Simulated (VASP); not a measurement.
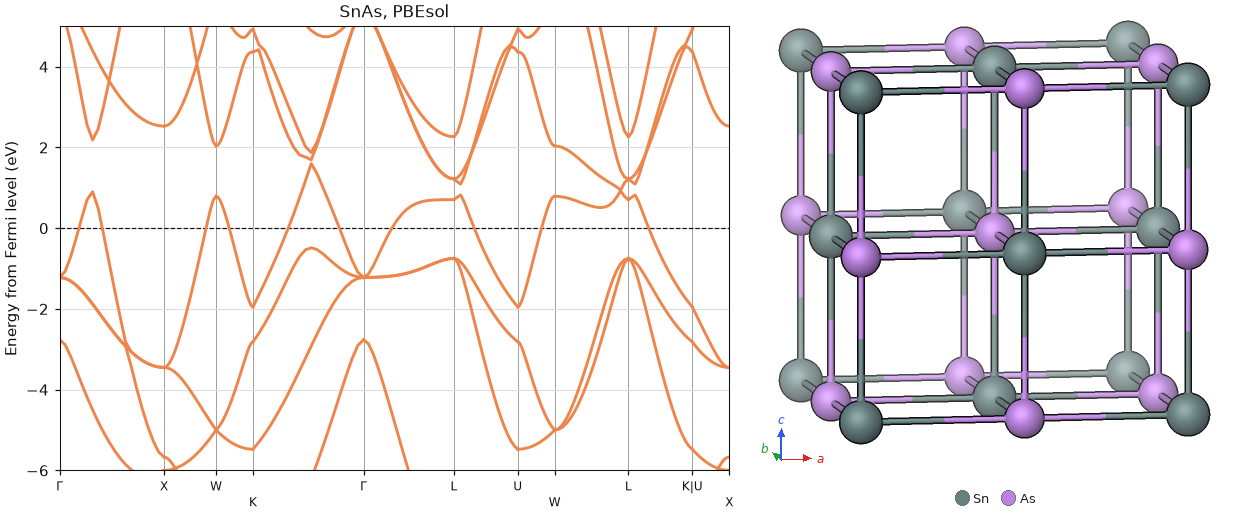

Band structure, beside the structure. Energies are counted from the Fermi level.

The material is rocksalt SnAs, space group Fm-3m, 2 atoms in the primitive cell; cubic a = 5.717 Å.

Level of theory: PBEsol, VASP PAW PBE potentials, release 64 (Sn, As), no spin polarisation, no spin-orbit coupling, 10×10×10 k mesh, 520 eV cutoff, Gaussian smearing of 0.02 eV; code VASP.

**Does this material conduct, going by its bands?**

A metal: 1 band crosses the Fermi level along this path.

**On which lines of the path do bands cross the Fermi level?**

Bands cross the Fermi level on Γ–X, X–W, W–K, K–Γ, Γ–L, L–U, U–W and L–K, and not on W–L and U–X.

The PAW data sets were made with another functional. Spin-orbit coupling is left out, which matters for Sn and As. The cell was derived from a database entry in an earlier step, so it needn't be the measured one.

Time and hardware: the PBEsol band structure behind this (2 atoms in its input) took 55 s (wall time) on one MPI rank of Intel Xeon Platinum 8375C (Ice Lake). The command was `mpirun -np 1 vasp_std > vasp.out`. The host was shared with other jobs.
